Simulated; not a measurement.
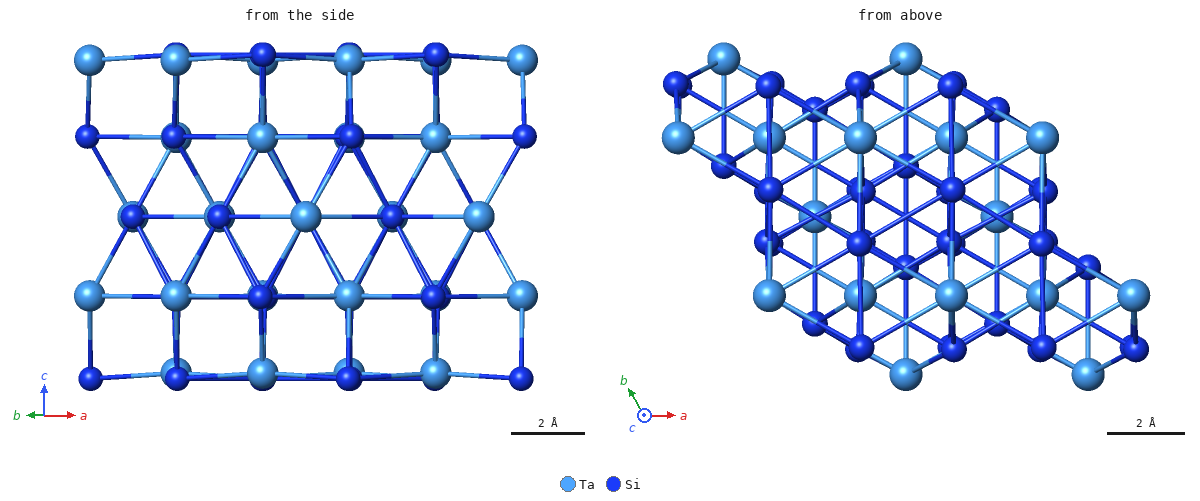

A ball-and-stick picture of a periodic slab, seen from the side and from above. The surface normal points up in side views; the vacuum is left out. 2×2 cells are drawn in the plane, with atoms at the edges repeated.

The cell holds 5 Ta, 10 Si. The slab was cut from bulk TaSi2 (P6_222).

> Which species face the vacuum on either side?

The top face ends in Si and Ta, the bottom face in Si and Ta. The two faces are alike.

> How far apart are the outermost atoms along the normal?

About 9 Å from the lowest to the highest atom.

> Count the planes and say what each contains, starting at the top.

Five planes: TaSi2 / TaSi2 / TaSi2 / TaSi2 / TaSi2.

> Which (hkl) is this?

(0 0 1).

Method used: DFT PBEsol, scalar-relativistic, plane waves, PAW. It ran with 420 eV cutoff, 9×9×1 k-mesh, Gaussian smearing of 0.1 eV, no spin polarisation.

> What is the work function on either side?

4.25 eV on both faces.

The model was built from a structure as deposited in the Crystallography Open Database, from which, or from its relaxed cell, a slab was cut. The atoms were relaxed in a fixed cell with DFT PBEsol, scalar-relativistic, plane waves, PAW.

Cost: the PBEsol relaxation behind this (15 atoms in its input) took 17 min (wall time) on 2 threads of Arm Neoverse N1, with a peak memory of 1.3 GiB. The command was `dft run input.yaml --threads 2 --pin off --max-ram 5120MiB --backend cpu --events-out ev --progress --plain --runs-dir out`. The host was shared, so the time is rough. The program was a development build.
